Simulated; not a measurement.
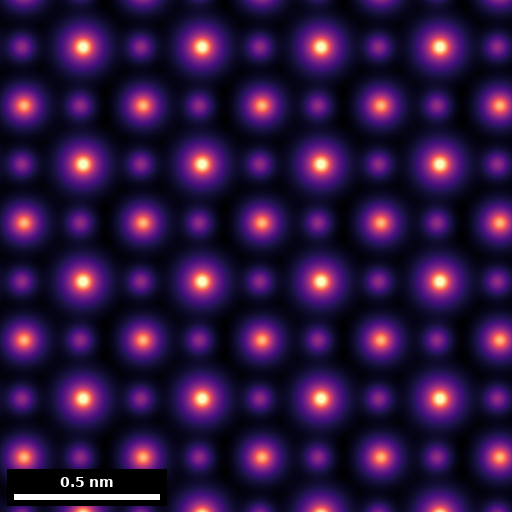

Map of the projected electrostatic potential of BaTiO3 (P4mm, No. 99) along [100]. Computed as the sum of neutral-atom potentials (tabulated electron scattering factors, B = 0.5 Å²) projected along the beam and smoothed by 0.25 Å; brighter is more positive. The display is stretched by a gamma of 0.6; percentages refer to the linear signal. Atomic positions: coordinates from a relaxation with DFT, PAW plane waves, pbe+U.

Question: What can be read from this image?

Answer: The projected structure repeats with a cell of 4.03 × 4.08 Å, 90°. The brightest columns hold 1 Ba per repeat; in falling brightness follow 1 Ti + 1 O (about 65 %), 1 O (about 20 %). Brightness is counted from the darkest point of the image. The closest visible columns (Ti + O and O) are 1.91 Å apart in projection. Along the beam the structure repeats every 4.03 Å.

```csv
column,atoms along the beam per repeat,peak brightness
Ba,1 Ba,100 %
Ti + O,"1 Ti, 1 O",65 %
O,1 O,20 %
```

Question: What mean inner potential do neutral atoms give for this crystal?

Answer: About 24 V (the sum of the forward scattering factors over the cell volume; bonding usually lowers the true value).

Time and hardware: the run behind this (10 atoms in its input) took 3.6 min (wall time) on 2 threads of Intel Xeon Platinum 8259CL (Skylake/Cascade Lake), with a peak memory of 0.8 GiB. The command was `dft run input.yaml --threads 2 --pin off --max-ram 2560MiB --backend cpu --events-out ev --progress --plain --runs-dir out`. The host was shared, so the time is rough. The program was a development build.
